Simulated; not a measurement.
TaAs2: several calculations on one system

**1. Relaxation**

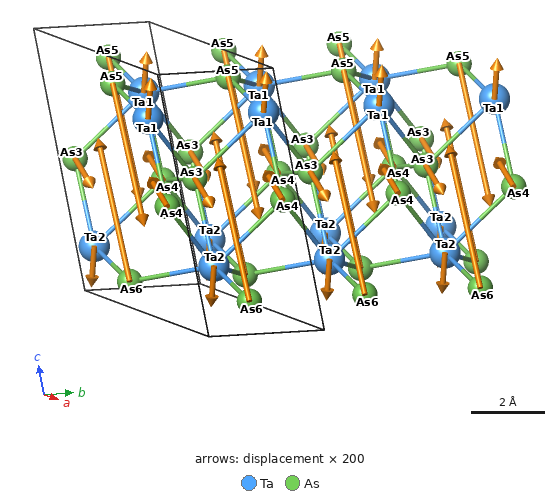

This is a relaxation of crystalline TaAs2 (set up in C2/m). The starting structure is drawn; orange arrows show the displacements (the part carried along by the change of the cell is left out), 200 times their true length.

The picture is a ball-and-stick view of the conventional cell (2 times the calculation's cell), repeated 1 × 3 × 1 with one cell outlined, seen slightly off an axis. Lengths and directions refer to the drawn axes.

All numbers below come from an electronic-structure code, DFT PBEsol, scalar-relativistic, plane waves, PAW. Settings: plane-wave cutoff 420 eV; k-point mesh 12 × 12 × 6; occupations gaussian; smearing width 0.1 eV; no spin polarisation; cell and atoms relaxed; force threshold 0.005 eV/Å; at most 80 steps.

Q: Atoms of which element are displaced furthest, and by how much?

A: Arsenic: up to 0.022 Å, against 0.006 Å for tantalum.

Q: Describe the change and its energy.

A: The energy falls by 5.6 meV per atom in 3 accepted moves (6 points after the start). The largest force component goes from 0.16 to 0.0011 eV/Å. The pressure goes from −3.15 to −0.01 GPa. The line search rejected the trial steps at points 1, 3 of the run, counted from 0. The SCF was repeated once at an unchanged geometry on a basis and grid sized afresh for the cell, which shifted the energy by 0.1 meV per atom at most. The largest moves relative to the cell, 0.022 Å, are those of As5 and As6. As6 goes along +c. Largest moves by element: As 0.022 Å, Ta 0.006 Å. The volume changes by −2.4 %, with a 9.367 → 9.333 Å (−0.4 %), b 3.420 → 3.369 Å (−1.5 %), c 7.801 → 7.747 Å (−0.7 %), β 119.8° → 119.7°. Among the contacts that change: Ta1–Ta1 3.420 → 3.369 Å, Ta1–As5 2.743 → 2.715 Å, Ta1–Ta2 3.017 → 2.995 Å, Ta1–As5 (another image) 2.708 → 2.691 Å. The space group stays C2/m (No. 12). The run took 14 min on 1 thread of Intel(R) Xeon(R) Processor @ 2.50GHz (Skylake/Cascade Lake) (shared host), peak memory 1.1 GiB.

**2. Relaxation**

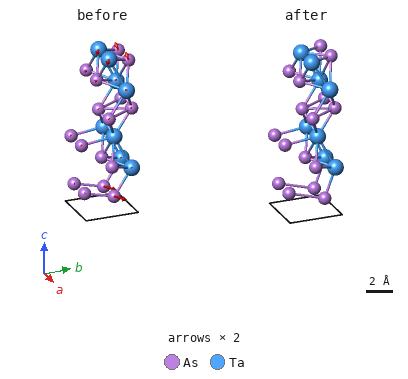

The structure of a slab of composition TaAs2 (cut from the C2/m phase) before (left) and after (right) a relaxation, at one scale. The red arrows give the displacements, magnified 2 times.

Style: ball-and-stick. Shown: the 2 × 1 repeat of the cell, outlined in the plane, without the vacuum, slightly off an axis.

Case: (0 0 1) slab, atoms relaxed. The slab is the (0 0 1) face of TaAs2.

All numbers below come from DFT PBEsol, scalar-relativistic, plane waves, PAW. Settings: plane-wave cutoff 420 eV; k-point mesh 11 × 8 × 1; occupations gaussian; smearing width 0.1 eV; no spin polarisation; dipole correction; atoms relaxed in a fixed cell; force threshold 0.02 eV/Å; at most 60 steps.

Q: What changed between the two?

A: Over 7 geometry steps the energy falls by 0.786 eV per cell of the calculation. The largest force component goes from 1.6 to 0.0023 eV/Å. The largest move relative to the layer's centre is that of an As atom, 0.56 Å at 71° to the normal (−c side). By element the largest moves are As 0.56 Å, Ta 0.28 Å. The cell stays as it was. Some distances before and after: As–As 2.437 → 2.952 Å, As–As 2.841 → 2.505 Å, Ta–Ta 2.995 → 2.733 Å, As–Ta 2.713 → 2.916 Å. Among the angles between lasting bonds that change: Ta–Ta–As 106.2° → 123.4°, As–As–Ta 113.9° → 98.8°, As–Ta–As 112.7° → 126.1°.

**3. A change**

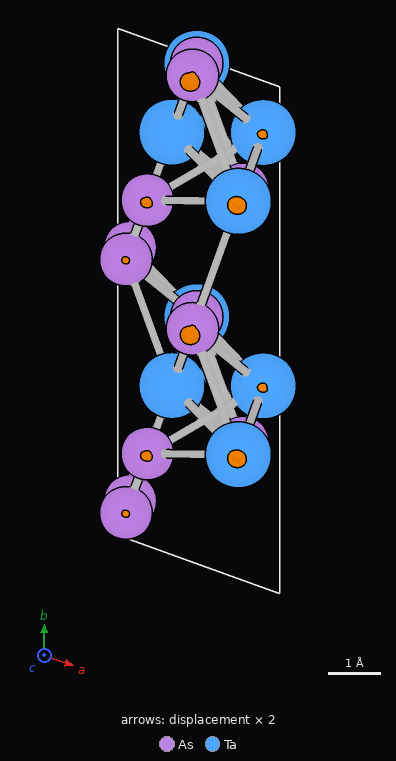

A (0 0 1) slab of TaAs2 as cut from the relaxed bulk. The orange arrows show how the atoms are displaced, magnified 2 times. A ball-and-stick model of the 1 × 2 repeat of the cell, outlined in the plane, without the vacuum, seen along the c axis.

These are results of DFT PBEsol, scalar-relativistic, plane waves, PAW, not measurements. (plane-wave cutoff 420 eV; occupations gaussian; smearing width 0.1 eV; no spin polarisation) The k-mesh is chosen for each cell (11×8×5, 11×8×1).

Describe the change and its computed effect.

The atoms of the slab are relaxed at the bulk's in-plane cell. The surface energy (mean of the two faces) falls from 2.34 to 1.94 J/m². The top spacing, between the Ta and As planes, goes from 0.58 to -0.03 Å (−104.8 %), the bottom one (As to As) from 0.37 to 0.56 Å (+51.9 %). The cell doesn't change. The atom that moves furthest relative to the layer's centre is an As atom (0.56 Å at 71° to the normal (−c side)). Largest moves by element: As 0.56 Å, Ta 0.28 Å. Some distances before and after: As–As 2.437 → 2.464 to 2.952 Å, As–As 2.841 → 2.505 Å, Ta–Ta 2.995 → 2.733 to 2.978 Å, As–Ta 2.714 → 2.590 to 2.916 Å.
